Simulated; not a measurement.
A series of calculations on ScPt

### Vibrations

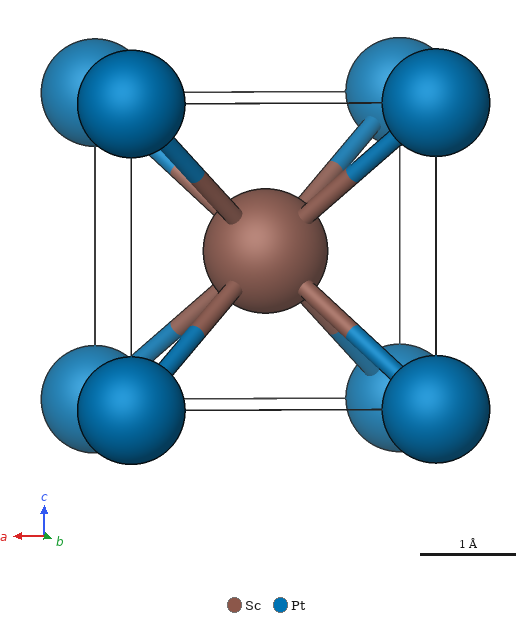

Phonons of crystalline ScPt, space group Pm-3m (No. 221), at the zone centre. A ball-and-stick model of the cell of the calculation, seen from a free direction.

Computed with DFT LDA, scalar-relativistic, plane waves, PAW. Settings: plane-wave cutoff 420 eV; k-point mesh 14 × 14 × 14; occupations fermi dirac; smearing width 0.15 eV; no spin polarisation.

The frequencies depend somewhat on the k-mesh and the smearing.

Which optical modes does it have, at what frequencies, and is it stable there?

Answer. The calculation's cell holds 2 atoms, so there are 3 optical modes, in 1 level. The optical modes span T₁u. No level is unstable.

| level | symmetry | frequency (cm⁻¹) | activity |
| --- | --- | --- | --- |
| 1 | T₁u | 174 | infrared-active |

In this calculation the crystal has no gap, so free carriers would screen its infrared response.

The modes drawn as arrows (one member of each degenerate set):

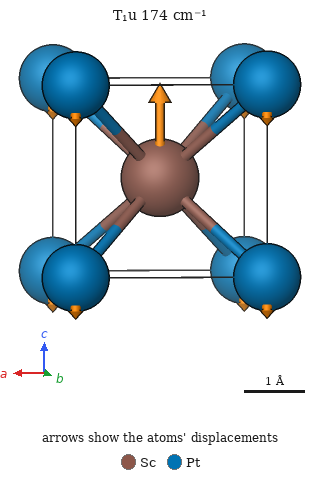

### One mode

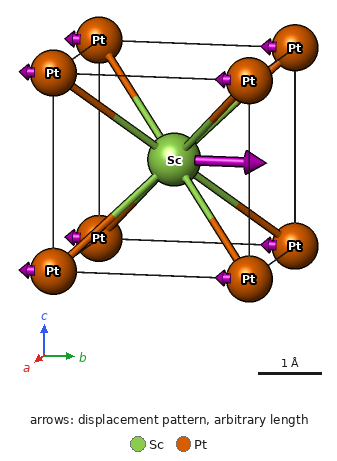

One vibrational mode of solid ScPt relaxed at 3 GPa at the zone centre. The purple arrows give the relative displacements of the atoms. A ball-and-stick model of the cell of the calculation, seen slightly off an axis.

Level of theory: DFT LDA, scalar-relativistic, plane waves, PAW. Set-up: plane-wave cutoff 420 eV; k-point mesh 14 × 14 × 14; occupations fermi dirac; smearing width 0.15 eV; target pressure 3 GPa; no spin polarisation.

The frequencies depend somewhat on the k-mesh and the smearing.

Q: What mode is this, and where does it lie in the spectrum?

A: This is the T₁u mode (triply degenerate; one member of the set is drawn) at 183 cm⁻¹, the only optical level, infrared-active by symmetry. The Sc sublattice moves against the Pt sublattice, along b; the kinetic energy is shared as Sc 81 %, Pt 19 %. In this calculation the crystal has no gap, so free carriers would screen its infrared response.

### One mode

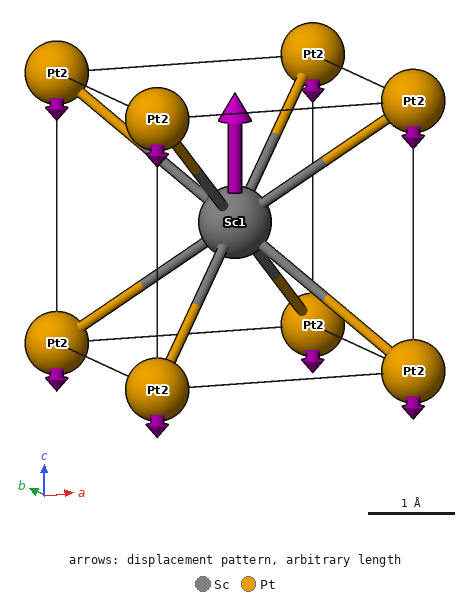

One vibrational mode of a crystal of ScPt at 0.98 times its rest volume at the zone centre. The purple arrows are the displacements of the atoms (eigenvector over the root of the mass), of arbitrary overall length and sign. A ball-and-stick model of the cell of the calculation, seen slightly off an axis.

The calculation used an electronic-structure code, DFT LDA, scalar-relativistic, plane waves, PAW. Settings: plane-wave cutoff 420 eV; k-point mesh 14 × 14 × 14; occupations fermi dirac; smearing width 0.15 eV; no spin polarisation.

The frequencies depend somewhat on the k-mesh and the smearing.

Question: What mode is this, and where does it lie in the spectrum?

Answer: This is the T₁u mode (triply degenerate; one member of the set is drawn) at 185 cm⁻¹, the only optical level, infrared-active by symmetry. The Sc sublattice moves against the Pt sublattice, along c; the kinetic energy is shared as Sc 81 %, Pt 19 %. In this calculation the crystal has no gap, so free carriers would screen its infrared response.

### Softest mode

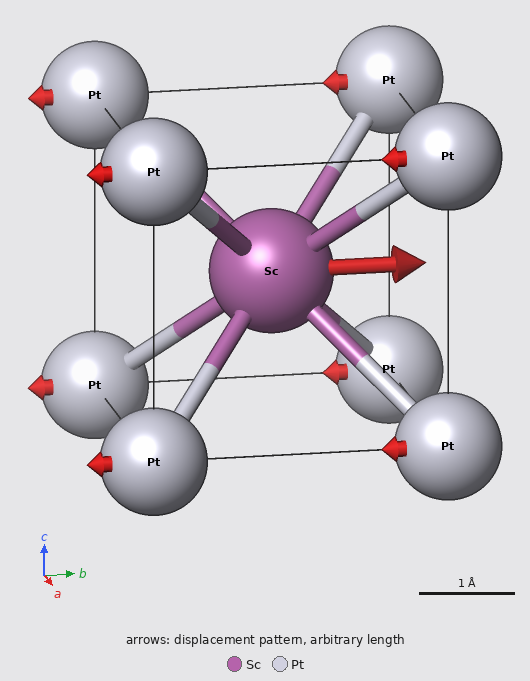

The lowest optical mode of crystalline ScPt relaxed at 10 GPa, space group Pm-3m (No. 221), at the zone centre. Displacements are drawn as red arrows; their common scale and sign are arbitrary. Style: ball-and-stick. Shown: the cell of the calculation, slightly off an axis.

Computed with an electronic-structure code, DFT LDA, scalar-relativistic, plane waves, PAW. (plane-wave cutoff 420 eV; k-point mesh 14 × 14 × 14; occupations fermi dirac; smearing width 0.15 eV; target pressure 10 GPa; no spin polarisation)

The frequencies depend somewhat on the k-mesh and the smearing.

Question: Is the structure stable against all modes at this point?

Answer: Yes: this softest mode has a real frequency, and so have all others here. That speaks for this wave vector alone: the rest of the zone isn't judged here. This is the T₁u mode (triply degenerate; one member of the set is drawn) at 203 cm⁻¹, the only optical level, infrared-active by symmetry. The Sc sublattice moves against the Pt sublattice, along b; the kinetic energy is shared as Sc 81 %, Pt 19 %. In this calculation the crystal has no gap, so free carriers would screen its infrared response.

### Softest mode

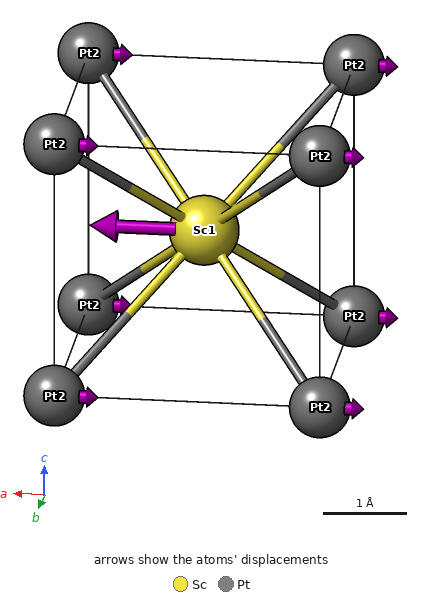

The lowest optical mode of crystalline ScPt at 1.02 times its rest volume, space group Pm-3m (No. 221), at the zone centre. Displacements are drawn as purple arrows; their common scale and sign are arbitrary. Style: ball-and-stick. Shown: the cell of the calculation, from a free direction.

These are results of an electronic-structure code, DFT LDA, scalar-relativistic, plane waves, PAW, not measurements.

Input file:
```yaml
crystal:
  lattice:
    - [3.2510053428, 0.0, 0.0]
    - [0.0, 3.2510053428, 0.0]
    - [0.0, 0.0, 3.2510053428]
  atoms:
    - { symbol: Sc, position: [0.5, 0.5, 0.5] }
    - { symbol: Pt, position: [0.0, 0.0, 0.0] }
basis:
  ecutwfc: 420
kpoints:
  mp_grid: { grid: [14, 14, 14] }
hamiltonian:
  xc: lda
scf:
  occupations: { method: fermi_dirac, width: 0.15 }
output:
  eigenvalues: true
phonons:
  method: dfpt
  eigenvectors: true
```

Launched with:
```bash
dft run input.yaml --threads 1 --pin off --max-ram 3072MiB --backend cpu --events-out ev --progress --plain --runs-dir out
```

The frequencies depend somewhat on the k-mesh and the smearing.

Q: Is the structure stable against all modes at this point?

A: Yes: this softest mode has a real frequency, and so have all others here. That speaks for this wave vector alone: the rest of the zone isn't judged here. This is the T₁u mode (triply degenerate; one member of the set is drawn) at 20.3 meV, the only optical level, infrared-active by symmetry. The Sc sublattice moves against the Pt sublattice, along a; the kinetic energy is shared as Sc 81 %, Pt 19 %. In this calculation the crystal has no gap, so free carriers would screen its infrared response.

Time and hardware: 5 timed runs behind this (LDA phonon) took 38 to 54 s of wall time each (median 53 s), on one thread of Arm Neoverse V1 or Arm Neoverse V2. The hosts were shared, so the times are rough. The program was a development build.
